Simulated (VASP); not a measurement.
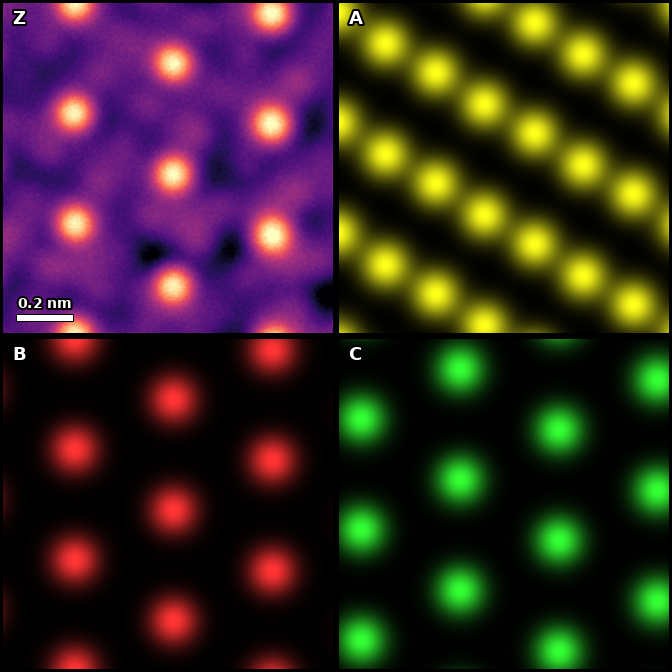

NaLaS2 (R-3m, No. 166) along [211]. Panel Z: Simulated incoherent Z contrast: every atom adds Z^1.7 spread by a probe of 1.10 Å full width; channelling and multiple scattering are left out. The probe carries 15 % of its weight in a tail 2.5 times as wide. The display is stretched by a gamma of 0.65; percentages refer to the linear signal. Shot noise and the speckle of an amorphous layer were added. The other panels are simulated element maps (the number of atoms of one element along the beam, blurred by 1.4 Å; each on its own scale, no channelling). Structure: a cell listed in the Materials Project, as set up for an electronic-structure calculation.

Space group R-3m:H (No. 166). a = 4.217 Å, b = 4.217 Å, c = 19.851 Å, α = 90.00°, β = 90.00°, γ = 120.00°
```json
{"atom": "La", "site": "3a", "symmetry": "-3m", "x": "0.0000", "y": "0.0000", "z": "0.0000"}
{"atom": "S", "site": "6c", "symmetry": "3m", "x": "0.0000", "y": "0.0000", "z": "0.2544"}
{"atom": "Na", "site": "3b", "symmetry": "-3m", "x": "0.3333", "y": "0.6667", "z": "0.1667"}
```

Which element does each lettered map show?

Answer. A: S, B: La, C: Na. The projected cell (4.02 × 4.02 Å, 117°) holds 4 columns: 2 of S, 1 of La and 1 of Na. No column is shared by two of the mapped elements.

The PBE single point behind this (4 atoms in its input) took 7.7 min (wall time) on one MPI rank of Intel Xeon Platinum 8259CL (Skylake/Cascade Lake). Command: `mpirun -np 1 vasp_std > vasp.out`. The host was shared with other jobs, which can slow a run.
